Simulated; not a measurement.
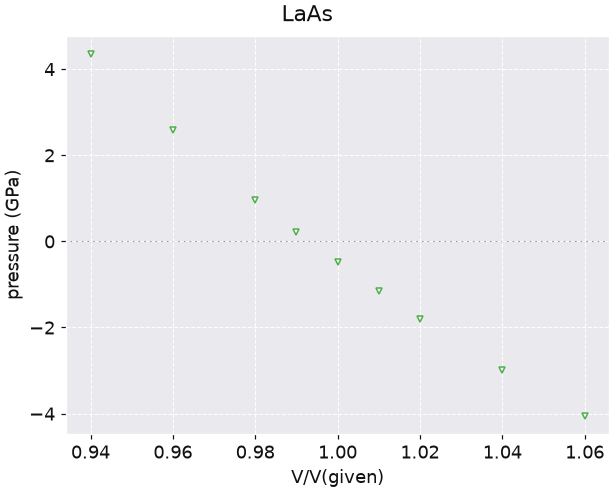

The plot gives the computed pressure against V/V(given) for LaAs, space group Fm-3m (No. 225).

Cell as given: a = 4.331 Å, b = 4.331 Å, c = 4.331 Å, α = 60.00°, β = 60.00°, γ = 60.00°; 2 atoms.

Calculation: periodic Kohn-Sham DFT of a crystal at fixed atoms, scaled to the stated factor times the given cell; pressure positive in compression. Level: PBEsol.

method all-electron PAW; relativity scalar; k mesh 12×12×12; occupations Fermi–Dirac; smearing width 0.05 eV; nucleus Gaussian.

V(given) is 28.72 Å³/atom.

Tabulate the plotted points.

| V/V(given) | pressure (GPa) |
| --- | --- |
| 0.94 | 4.356 |
| 0.96 | 2.576 |
| 0.98 | 0.967 |
| 0.99 | 0.221 |
| 1.00 | −0.487 |
| 1.01 | −1.160 |
| 1.02 | −1.799 |
| 1.04 | −2.984 |
| 1.06 | −4.051 |

Keep in mind: no spin-orbit coupling on heavy atoms.

Timing: 9 timed runs behind this (inputs of 2 atoms) took 17 to 24 s of wall time each (median 19 s), on one thread of Arm Neoverse V2. The hosts were shared, so the times are rough. The program was a development build.
